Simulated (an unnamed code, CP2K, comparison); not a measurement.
System: TiNCl (alpha form, FeOCl-type), space group Pmmn (No. 59).

How it was computed, with the unnamed code: density functional and related methods for the ideal system with static nuclei, beside a published experiment.

The measurement: diffraction, Rietveld refinement; pristine microcrystals.

Settings: LDA: 420 eV, k mesh 8×8×4, own relaxed cell; PBE+D3(BJ): 420 eV, k mesh 8×8×4, own relaxed cell; PBE: 420 eV, k mesh 8×8×4, own relaxed cell; PBE-D4: 420 eV, k mesh 8×6×4, own relaxed cell; PBEsol: 420 eV, k mesh 8×8×4, own relaxed cell; r2SCAN: 500 eV, k mesh 8×8×4, own relaxed cell; r2SCAN+rVV10: 500 eV, k mesh 8×6×4, own relaxed cell.

What does the calculation give for the lattice constant c (Pmmn, standard setting) by several levels of theory beside the measured value? The cases: LDA; PBE+D3(BJ); PBE; PBE-D4; PBEsol; r2SCAN; r2SCAN+rVV10.

The measured value is 7.7997 ± 0.0003 Å. Nearest: r2SCAN+rVV10. From nearest to farthest: r2SCAN+rVV10 7.800 (under 0.05 % off); PBE+D3(BJ) 7.775 (−0.3 %); PBE-D4 7.901 (+1.3 %); LDA 7.584 (−2.8 %); r2SCAN 8.136 (+4.3 %); PBEsol 8.283 (+6.2 %); PBE 8.840 (+13 %) (values in Å). The measurement lies within the span of the levels: LDA falls short and PBE overshoots, the usual pattern of over- and underbinding; PBE lacks the dispersion attraction, which the corrected levels supply.

```tsv
source	lattice constant (Å)
LDA	7.584
PBE+D3(BJ)	7.775
PBE	8.840
PBE-D4	7.901
PBEsol	8.283
r2SCAN	8.136
r2SCAN+rVV10	7.800
measured	7.800
```

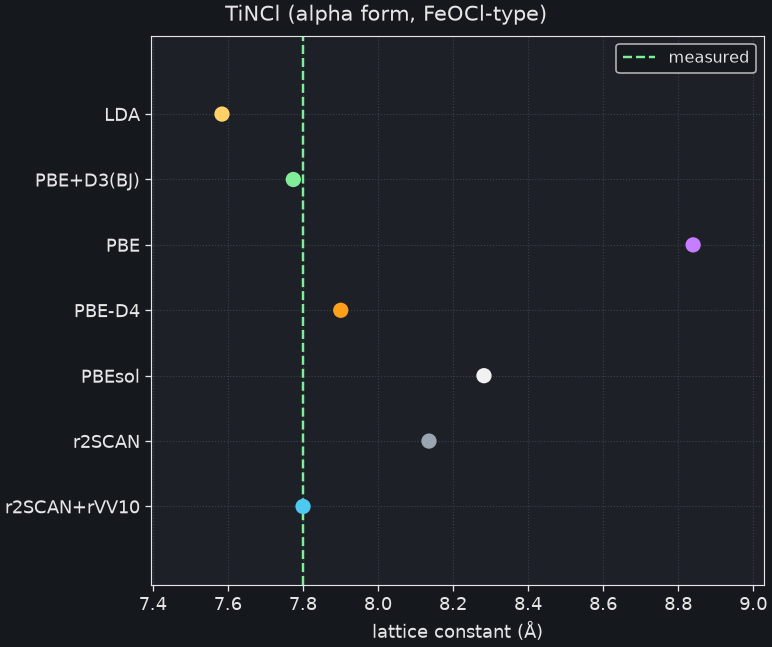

Caveats: about the measurement and the calculation: same quantity, the stacking axis in both settings; runs made as convergence tests (coarser mesh, lower cutoff, thinner slab) are left out here.

Notes kept with the whole set of runs made for this paper; some concern runs or levels that aren't shown here:
- Warning in the output of PBE+D3(BJ), cutoff lowered to 240 eV probe on 6×4×4, PBE+D3(BJ), cutoff lowered to 240 eV prerelax on 6×6×4, PBE+D3(BJ), cutoff lowered to 240 eV relax on 12×10×6, PBE+D3(BJ), cutoff lowered to 240 eV tight on 12×10×6: Warning: basis.ecutwfc = 240 eV is below the records' recommended 420 eV, and the density's cutoff is lower with it unless basis.ecutrho_ratio is high enough to keep the records' density cutoff: compare with a run at a higher cutoff
- Levels with a program named in square brackets are cheap methods (force fields, semi-empirical and tight-binding models, small bases), run as shipped; force fields were fitted by their makers to measured properties of such substances, so their agreement is no prediction.
- The dielectric-dependent PBE0 run 'scf' ended as timeout.
- The r2SCAN run 'dielectric' ended as timeout.
- Functionals with unscreened exact exchange ran on a coarse mesh, on which their gaps converge slowly.
- The levels marked 'coarse k mesh' or 'cutoff lowered' are unconverged on purpose, to show what the saving costs.
- The runs used are flagged as follows: the cutoff lies below the one recommended for the datasets (PBE+D3(BJ), cutoff lowered to 240 eV probe on 6×4×4, PBE+D3(BJ), cutoff lowered to 240 eV prerelax on 6×6×4, PBE+D3(BJ), cutoff lowered to 240 eV relax on 12×10×6, PBE+D3(BJ), cutoff lowered to 240 eV tight on 12×10×6).

Timing (inputs of 6 atoms): PBE+D3(BJ) single point in the unnamed code (3 runs), 1.7 to 7.8 s each on 1 to 4 threads; PBE-D4 relaxation in the unnamed code, 21 s on 4 threads; PBE+D3(BJ) cell relaxation in the unnamed code (7 runs), 7.9 s to 16 min each on 1 to 4 threads; LDA cell relaxation in the unnamed code, 2.6 min on 2 threads; r2SCAN cell relaxation in the unnamed code, 2.9 min on 2 threads; PBE cell relaxation in the unnamed code, 5.1 min on 2 threads. The hosts were shared, so the times are rough. The unnamed code was a development build.
